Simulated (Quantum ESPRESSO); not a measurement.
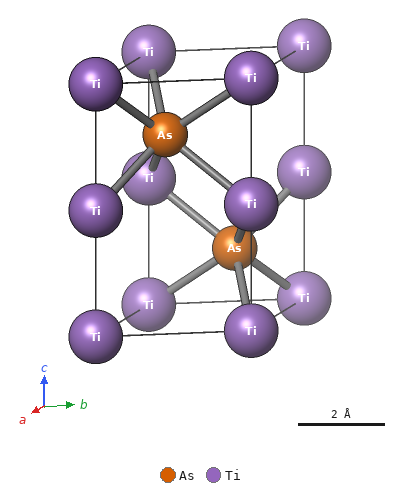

Fig. 1: The input geometry (ball-and-stick view of the cell of the calculation, seen slightly off an axis). Near neighbours in the crystal (not all of them lie inside the picture): As has 6 Ti at 2.60 Å; Ti has 6 As at 2.60 Å.

# Electronic-structure run, with input and output: TiAs (part 1 of 2)

The run: band-structure run of TiAs (P6₃/mmc, 4 atoms in the cell). Method and program: Kohn-Sham DFT of a periodic cell, PBEsol, GBRV 1.5 PBEsol, no spin polarisation (Quantum ESPRESSO 7.5).

The structure derives from a Materials Project entry.

## Input file
```
&CONTROL
  calculation = 'scf'
  prefix = 'pwscf'
  outdir = './tmp'
  pseudo_dir = './pseudo'
  tprnfor = .true.
  tstress = .true.
  disk_io = 'low'
/
&SYSTEM
  ibrav = 0
  celldm(1) = 8
  nat = 4
  ntyp = 2
  ecutwfc = 45
  ecutrho = 360
  nbnd = 25
  occupations = 'smearing'
  smearing = 'fd'
  degauss = 0.00367493
/
&ELECTRONS
  conv_thr = 8d-10
  electron_maxstep = 120
  mixing_beta = 0.5
/
ATOMIC_SPECIES
As    74.9216 as_pbesol_v1.uspp.F.UPF
Ti    47.8670 ti_pbesol_v1.4.uspp.F.UPF
CELL_PARAMETERS alat
  0.8693183083036   0.0000000000000   0.0000000000000
 -0.4346591541518   0.7528517389669   0.0000000000000
  0.0000000000000   0.0000000000000   1.4228851214419
ATOMIC_POSITIONS crystal
As     0.3333333333    0.6666666667    0.2500000000
As     0.6666666667    0.3333333333    0.7500000000
Ti     0.0000000000    0.0000000000    0.0000000000
Ti     0.0000000000    0.0000000000    0.5000000000
K_POINTS automatic
8 8 5 0 0 0
```

## File bands.in
```
&CONTROL
  calculation = 'bands'
  prefix = 'pwscf'
  outdir = './tmp'
  pseudo_dir = './pseudo'
  disk_io = 'low'
  verbosity = 'high'
/
&SYSTEM
  ibrav = 0
  celldm(1) = 8
  nat = 4
  ntyp = 2
  ecutwfc = 45
  ecutrho = 360
  nbnd = 25
  occupations = 'smearing'
  smearing = 'fd'
  degauss = 0.00367493
/
&ELECTRONS
  conv_thr = 1d-08
  electron_maxstep = 120
  mixing_beta = 0.5
  diago_full_acc = .true.
  startingwfc = 'random'
/
ATOMIC_SPECIES
As    74.9216 as_pbesol_v1.uspp.F.UPF
Ti    47.8670 ti_pbesol_v1.4.uspp.F.UPF
CELL_PARAMETERS alat
  0.8693183083036   0.0000000000000   0.0000000000000
 -0.4346591541518   0.7528517389669   0.0000000000000
  0.0000000000000   0.0000000000000   1.4228851214419
ATOMIC_POSITIONS crystal
As     0.3333333333    0.6666666667    0.2500000000
As     0.6666666667    0.3333333333    0.7500000000
Ti     0.0000000000    0.0000000000    0.0000000000
Ti     0.0000000000    0.0000000000    0.5000000000
K_POINTS crystal
60
 0.0000000000  0.0000000000  0.0000000000 1
 0.0625000000  0.0000000000  0.0000000000 1
 0.1250000000  0.0000000000  0.0000000000 1
 0.1875000000  0.0000000000  0.0000000000 1
 0.2500000000  0.0000000000  0.0000000000 1
 0.3125000000  0.0000000000  0.0000000000 1
 0.3750000000  0.0000000000  0.0000000000 1
 0.4375000000  0.0000000000  0.0000000000 1
 0.5000000000  0.0000000000  0.0000000000 1
 0.4583333333  0.0833333333  0.0000000000 1
 0.4166666667  0.1666666667  0.0000000000 1
 0.3750000000  0.2500000000  0.0000000000 1
 0.3333333333  0.3333333333  0.0000000000 1
 0.2962962963  0.2962962963  0.0000000000 1
 0.2592592593  0.2592592593  0.0000000000 1
 0.2222222222  0.2222222222  0.0000000000 1
 0.1851851852  0.1851851852  0.0000000000 1
 0.1481481481  0.1481481481  0.0000000000 1
 0.1111111111  0.1111111111  0.0000000000 1
 0.0740740741  0.0740740741  0.0000000000 1
 0.0370370370  0.0370370370  0.0000000000 1
 0.0000000000  0.0000000000  0.0000000000 1
 0.0000000000  0.0000000000  0.1250000000 1
 0.0000000000  0.0000000000  0.2500000000 1
 0.0000000000  0.0000000000  0.3750000000 1
 0.0000000000  0.0000000000  0.5000000000 1
 0.0625000000  0.0000000000  0.5000000000 1
 0.1250000000  0.0000000000  0.5000000000 1
 0.1875000000  0.0000000000  0.5000000000 1
 0.2500000000  0.0000000000  0.5000000000 1
 0.3125000000  0.0000000000  0.5000000000 1
 0.3750000000  0.0000000000  0.5000000000 1
 0.4375000000  0.0000000000  0.5000000000 1
 0.5000000000  0.0000000000  0.5000000000 1
 0.4666666667  0.0666666667  0.5000000000 1
 0.4333333333  0.1333333333  0.5000000000 1
 0.4000000000  0.2000000000  0.5000000000 1
 0.3666666667  0.2666666667  0.5000000000 1
 0.3333333333  0.3333333333  0.5000000000 1
 0.3000000000  0.3000000000  0.5000000000 1
 0.2666666667  0.2666666667  0.5000000000 1
 0.2333333333  0.2333333333  0.5000000000 1
 0.2000000000  0.2000000000  0.5000000000 1
 0.1666666667  0.1666666667  0.5000000000 1
 0.1333333333  0.1333333333  0.5000000000 1
 0.1000000000  0.1000000000  0.5000000000 1
 0.0666666667  0.0666666667  0.5000000000 1
 0.0333333333  0.0333333333  0.5000000000 1
 0.0000000000  0.0000000000  0.5000000000 1
 0.5000000000  0.0000000000  0.5000000000 1
 0.5000000000  0.0000000000  0.4000000000 1
 0.5000000000  0.0000000000  0.3000000000 1
 0.5000000000  0.0000000000  0.2000000000 1
 0.5000000000  0.0000000000  0.1000000000 1
 0.5000000000  0.0000000000  0.0000000000 1
 0.3333333333  0.3333333333  0.0000000000 1
 0.3333333333  0.3333333333  0.1250000000 1
 0.3333333333  0.3333333333  0.2500000000 1
 0.3333333333  0.3333333333  0.3750000000 1
 0.3333333333  0.3333333333  0.5000000000 1
```

Machine: 2 threads of Arm Neoverse V1, 24 GiB of memory available, shared host.

Run as:
```bash
OMP_NUM_THREADS=1 mpirun -n 2 pw.x -nk 2 -in pw.in > pw.out
OMP_NUM_THREADS=1 mpirun -n 2 pw.x -nk 2 -in bands.in > bands.out
```

## What the program printed
```
This program is part of the open-source Quantum ESPRESSO suite
     for quantum simulation of materials; please cite
         "P. Giannozzi et al., J. Phys.:Condens. Matter 21 395502 (2009);
         "P. Giannozzi et al., J. Phys.:Condens. Matter 29 465901 (2017);
         "P. Giannozzi et al., J. Chem. Phys. 152 154105 (2020);
          URL
     in publications or presentations arising from this work. More details at

     Message from routine setup:
     using ibrav=0 with symmetry is DISCOURAGED, use correct ibrav instead

     K-points division:     npool     =       2
     Subspace diagonalization in iterative solution of the eigenvalue problem:
     a serial algorithm will be used

     G-vector sticks info
     --------------------
     sticks:   dense  smooth     PW     G-vecs:    dense   smooth      PW
     Sum        1189     595    187                54885    19459    3141

     Using Slab Decomposition

     bravais-lattice index     =            0
     lattice parameter (alat)  =       8.0000  a.u.
     unit-cell volume          =     476.7910 (a.u.)^3
     number of atoms/cell      =            4
     number of atomic types    =            2
     number of electrons       =        34.00
     number of Kohn-Sham states=           25
     kinetic-energy cutoff     =      45.0000  Ry
     charge density cutoff     =     360.0000  Ry
     scf convergence threshold =      8.0E-10
     mixing beta               =       0.5000
     number of iterations used =            8  plain     mixing
     Exchange-correlation= SLA  PW   PSX  PSC
                           (   1   4  10   8   0   0   0)

     celldm(1)=   8.000000  celldm(2)=   0.000000  celldm(3)=   0.000000
     celldm(4)=   0.000000  celldm(5)=   0.000000  celldm(6)=   0.000000

     crystal axes: (cart. coord. in units of alat)
               a(1) = (   0.869318   0.000000   0.000000 )
               a(2) = (  -0.434659   0.752852   0.000000 )
               a(3) = (   0.000000   0.000000   1.422885 )

     reciprocal axes: (cart. coord. in units 2 pi/alat)
               b(1) = (  1.150327  0.664141 -0.000000 )
               b(2) = (  0.000000  1.328283  0.000000 )
               b(3) = (  0.000000 -0.000000  0.702797 )

     PseudoPot. # 1 for As read from file:
     as_pbesol_v1.uspp.F.UPF
     Pseudo is Ultrasoft + core correction, Zval =  5.0
     Generated by new atomic code, or converted to UPF format
     Using radial grid of  875 points,  6 beta functions with:
                l(1) =   0
                l(2) =   0
                l(3) =   1
                l(4) =   1
                l(5) =   2
                l(6) =   2
     Q(r) pseudized with  8 coefficients,  rinner =    1.300   1.300   1.300
                                                       1.300   1.300

     PseudoPot. # 2 for Ti read from file:
     ti_pbesol_v1.4.uspp.F.UPF
     Pseudo is Ultrasoft + core correction, Zval = 12.0
     Generated by new atomic code, or converted to UPF format
     Using radial grid of  851 points,  6 beta functions with:
                l(1) =   0
                l(2) =   0
                l(3) =   1
                l(4) =   1
                l(5) =   2
                l(6) =   2
     Q(r) pseudized with  6 coefficients,  rinner =    1.000   1.000   1.000
                                                       1.000   1.000

     atomic species   valence    mass     pseudopotential
     As                5.00    74.92160     As( 1.00)
     Ti               12.00    47.86700     Ti( 1.00)

     24 Sym. Ops., with inversion, found (12 have fractional translation)

   Cartesian axes

     site n.     atom                  positions (alat units)
         1        As     tau(   1) = (  -0.0000000   0.5019012   0.3557213  )
         2        As     tau(   2) = (   0.4346592   0.2509506   1.0671638  )
         3        Ti     tau(   3) = (   0.0000000   0.0000000   0.0000000  )
         4        Ti     tau(   4) = (   0.0000000   0.0000000   0.7114426  )

     number of k points=    30  Fermi-Dirac smearing, width (Ry)=  0.0037
                       cart. coord. in units 2pi/alat
        k(    1) = (   0.0000000   0.0000000   0.0000000), wk =   0.0062500
        k(    2) = (   0.0000000   0.0000000   0.1405595), wk =   0.0125000
        k(    3) = (   0.0000000   0.0000000   0.2811190), wk =   0.0125000
        k(    4) = (   0.0000000   0.1660353   0.0000000), wk =   0.0375000
        k(    5) = (   0.0000000   0.1660353   0.1405595), wk =   0.0750000
        k(    6) = (   0.0000000   0.1660353   0.2811190), wk =   0.0750000
        k(    7) = (   0.0000000   0.3320707   0.0000000), wk =   0.0375000
        k(    8) = (   0.0000000   0.3320707   0.1405595), wk =   0.0750000
        k(    9) = (   0.0000000   0.3320707   0.2811190), wk =   0.0750000
        k(   10) = (   0.0000000   0.4981060   0.0000000), wk =   0.0375000
        k(   11) = (   0.0000000   0.4981060   0.1405595), wk =   0.0750000
        k(   12) = (   0.0000000   0.4981060   0.2811190), wk =   0.0750000
        k(   13) = (   0.0000000  -0.6641414   0.0000000), wk =   0.0187500
        k(   14) = (   0.0000000  -0.6641414   0.1405595), wk =   0.0375000
        k(   15) = (   0.0000000  -0.6641414   0.2811190), wk =   0.0375000
        k(   16) = (   0.1437908   0.2490530   0.0000000), wk =   0.0375000
        k(   17) = (   0.1437908   0.2490530   0.1405595), wk =   0.0750000
        k(   18) = (   0.1437908   0.2490530   0.2811190), wk =   0.0750000
        k(   19) = (   0.1437908   0.4150884   0.0000000), wk =   0.0750000
        k(   20) = (   0.1437908   0.4150884   0.1405595), wk =   0.1500000
        k(   21) = (   0.1437908   0.4150884   0.2811190), wk =   0.1500000
        k(   22) = (   0.1437908   0.5811237   0.0000000), wk =   0.0750000
        k(   23) = (   0.1437908   0.5811237   0.1405595), wk =   0.1500000
        k(   24) = (   0.1437908   0.5811237   0.2811190), wk =   0.1500000
        k(   25) = (   0.2875817   0.4981060   0.0000000), wk =   0.0375000
        k(   26) = (   0.2875817   0.4981060   0.1405595), wk =   0.0750000
        k(   27) = (   0.2875817   0.4981060   0.2811190), wk =   0.0750000
        k(   28) = (   0.2875817   0.6641414   0.0000000), wk =   0.0375000
        k(   29) = (   0.2875817   0.6641414   0.1405595), wk =   0.0750000
        k(   30) = (   0.2875817   0.6641414   0.2811190), wk =   0.0750000

     Dense  grid:    54885 G-vectors     FFT dimensions: (  45,  45,  72)

     Smooth grid:    19459 G-vectors     FFT dimensions: (  30,  30,  50)

     Check: negative core charge=   -0.000005

     Initial potential from superposition of free atoms

     starting charge      31.9995, renormalised to      34.0000

     negative rho (up, down):  1.422E-03 0.000E+00
     Starting wfcs are   28 randomized atomic wfcs

     Self-consistent Calculation

     iteration #  1     ecut=    45.00 Ry     beta= 0.50
     Davidson diagonalization with overlap
     ethr =  1.00E-02,  avg # of iterations =  3.1

     negative rho (up, down):  1.455E-03 0.000E+00

     total energy              =    -318.24878999 Ry
     estimated scf accuracy    <       0.74040596 Ry

     iteration #  2     ecut=    45.00 Ry     beta= 0.50
     Davidson diagonalization with overlap
     ethr =  2.18E-03,  avg # of iterations =  4.1

     negative rho (up, down):  1.206E-03 0.000E+00

     total energy              =    -318.34670868 Ry
     estimated scf accuracy    <       0.97639356 Ry

     iteration #  3     ecut=    45.00 Ry     beta= 0.50
     Davidson diagonalization with overlap
     ethr =  2.18E-03,  avg # of iterations =  3.4

     negative rho (up, down):  1.079E-03 0.000E+00

     total energy              =    -318.53249624 Ry
     estimated scf accuracy    <       0.01510293 Ry

     iteration #  4     ecut=    45.00 Ry     beta= 0.50
     Davidson diagonalization with overlap
     ethr =  4.44E-05,  avg # of iterations =  3.2

     negative rho (up, down):  1.053E-03 0.000E+00

     total energy              =    -318.53665093 Ry
     estimated scf accuracy    <       0.00085608 Ry

     iteration #  5     ecut=    45.00 Ry     beta= 0.50
     Davidson diagonalization with overlap
     ethr =  2.52E-06,  avg # of iterations =  4.7

     negative rho (up, down):  1.036E-03 0.000E+00

     total energy              =    -318.53688724 Ry
     estimated scf accuracy    <       0.00005785 Ry

     iteration #  6     ecut=    45.00 Ry     beta= 0.50
     Davidson diagonalization with overlap
     ethr =  1.70E-07,  avg # of iterations =  3.9

     negative rho (up, down):  1.033E-03 0.000E+00

     total energy              =    -318.53689040 Ry
     estimated scf accuracy    <       0.00002499 Ry

     iteration #  7     ecut=    45.00 Ry     beta= 0.50
     Davidson diagonalization with overlap
     ethr =  7.35E-08,  avg # of iterations =  3.6

     negative rho (up, down):  1.033E-03 0.000E+00

     total energy              =    -318.53689757 Ry
     estimated scf accuracy    <       0.00000157 Ry

     iteration #  8     ecut=    45.00 Ry     beta= 0.50
     Davidson diagonalization with overlap
     ethr =  4.61E-09,  avg # of iterations =  4.4

     negative rho (up, down):  1.033E-03 0.000E+00

     total energy              =    -318.53689883 Ry
     estimated scf accuracy    <       0.00000016 Ry

     iteration #  9     ecut=    45.00 Ry     beta= 0.50
     Davidson diagonalization with overlap
     ethr =  4.82E-10,  avg # of iterations =  3.6

     negative rho (up, down):  1.033E-03 0.000E+00

     total energy              =    -318.53689884 Ry
     estimated scf accuracy    <       0.00000007 Ry

     iteration # 10     ecut=    45.00 Ry     beta= 0.50
     Davidson diagonalization with overlap
     ethr =  2.00E-10,  avg # of iterations =  3.5
```
